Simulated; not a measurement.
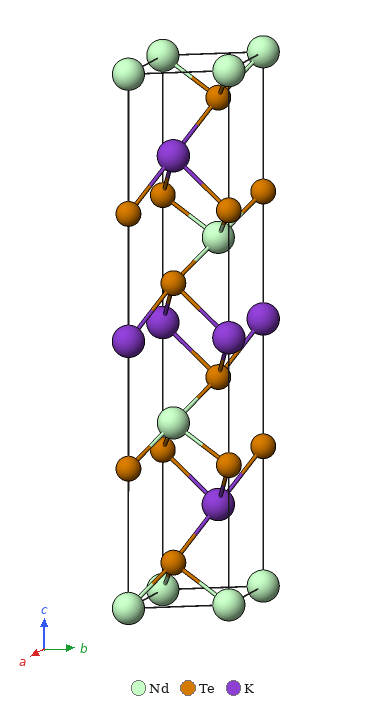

Drawn in the ball-and-stick manner and seen slightly off an axis. The edges of the conventional unit cell are marked.

Edges and angles: a = 4.578 Å, b = 4.578 Å, c = 24.439 Å, α = 90.00°, β = 90.00°, γ = 120.00°.

Sticks join K–Te up to 4.43 Å, Nd–Te up to 4.00 Å (cut-off distances).

**Read off the composition.**

KNdTe₂. The cell holds 3 K, 3 Nd, 6 Te, counting shared atoms by their share.

**Lattice type?**

Rhombohedral (trigonal R) lattice; the crystal system is trigonal.

**Determine the space group.**

R-3m (No. 166), with Nd on 3a, Te on 6c and K on 3b.

**To which structure type does it belong?**

Α-NaFeO₂ type.

The initial geometry was a structure as deposited in the Crystallography Open Database. Earlier steps of the study may have refined or changed the cell and positions. It was set up as input for a calculation with the program.

Run time: the run behind this (8 atoms in its input) was stopped at its time limit after 10 min of wall time on 2 threads (processor not recorded). The program was a development build.
